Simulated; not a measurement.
Take the following structure.

```yaml
crystal:
  lattice:
    - [9.78931, 0.00000, 0.00000]
    - [0.00000, 8.53335, 0.00000]
    - [0.00000, 0.00000, 5.09104]
  atoms:
    - { symbol: Si, position: [0.09161, 0.65050, 0.49964] }
    - { symbol: Si, position: [0.90839, 0.34950, 0.49964] }
    - { symbol: Si, position: [0.90839, 0.15050, 0.99964] }
    - { symbol: Si, position: [0.09161, 0.84950, 0.99964] }
    - { symbol: O, position: [0.05773, 0.78615, 0.28975] }
    - { symbol: O, position: [0.00000, 0.00000, 0.93877] }
    - { symbol: O, position: [0.05773, 0.71385, 0.78975] }
    - { symbol: O, position: [0.94227, 0.21385, 0.28975] }
    - { symbol: O, position: [0.75000, 0.39846, 0.47702] }
    - { symbol: O, position: [0.25000, 0.60154, 0.47702] }
    - { symbol: O, position: [0.00000, 0.50000, 0.43877] }
    - { symbol: O, position: [0.94227, 0.28615, 0.78975] }
    - { symbol: Si, position: [0.59161, 0.15050, 0.99964] }
    - { symbol: Si, position: [0.40839, 0.84950, 0.99964] }
    - { symbol: Si, position: [0.40839, 0.65050, 0.49964] }
    - { symbol: Si, position: [0.59161, 0.34950, 0.49964] }
    - { symbol: O, position: [0.55773, 0.28615, 0.78975] }
    - { symbol: O, position: [0.50000, 0.50000, 0.43877] }
    - { symbol: O, position: [0.55773, 0.21385, 0.28975] }
    - { symbol: O, position: [0.44227, 0.71385, 0.78975] }
    - { symbol: O, position: [0.25000, 0.89846, 0.97702] }
    - { symbol: O, position: [0.75000, 0.10154, 0.97702] }
    - { symbol: O, position: [0.50000, 0.00000, 0.93877] }
    - { symbol: O, position: [0.44227, 0.78615, 0.28975] }
```

Give a crystallographic description of this input.

Answer. Chemical formula SiO₂. Symmetry: Ima2 (No. 46), body-centred orthorhombic lattice. The cell has 24 atoms, namely 8 Si, 16 O. Si is coordinated by four O in a tetrahedral arrangement at 1.60 to 1.61 Å. The coordination shell of O holds two Si in a bent arrangement at 1.60 to 1.61 Å. The bonds build a three-dimensional framework.

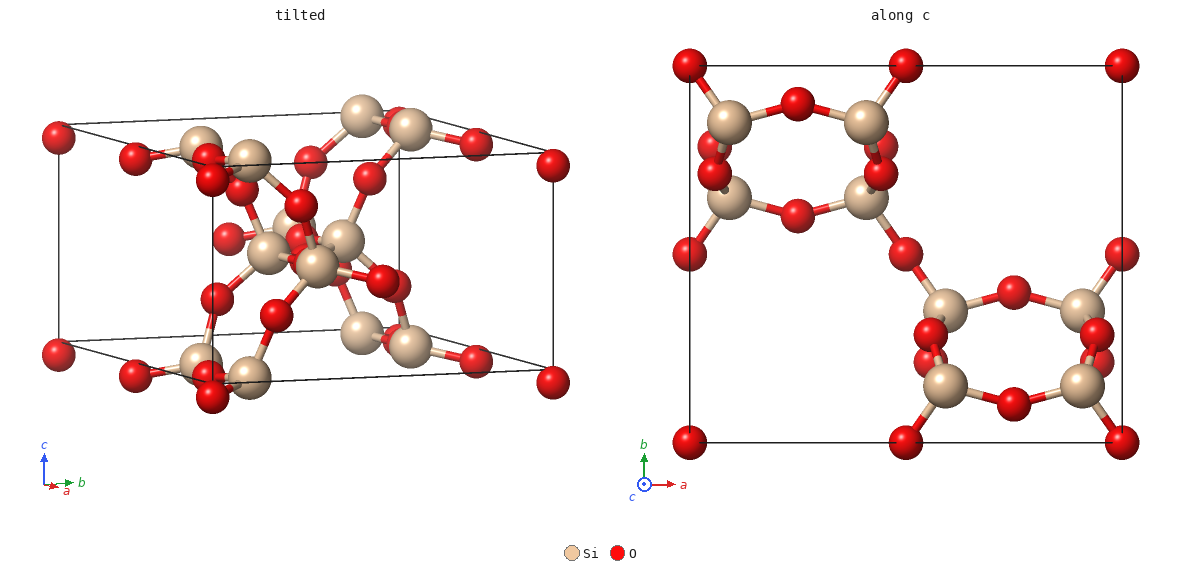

The image is a ball-and-stick drawing of a crystal, viewed slightly off an axis and along the c axis. Thin lines show the conventional unit cell, with boundary atoms drawn in all their periodic places. Colours: silicon light orange, oxygen red.

The structure was taken from a structure listed in the Materials Project. Atoms and cell were optimised with DFT LDA, scalar-relativistic, plane waves, PAW.

Time and hardware: a run of the LDA cell relaxation behind this (12 atoms in its input) took 3.9 min (wall time) on 2 threads of Arm Neoverse V1, with a peak memory of 0.62 GiB. Command: `dft run input.yaml --threads 2 --pin off --max-ram 5120MiB --backend cpu --events-out ev --progress --plain --runs-dir out`. The host was shared with other jobs. The program was a development build.
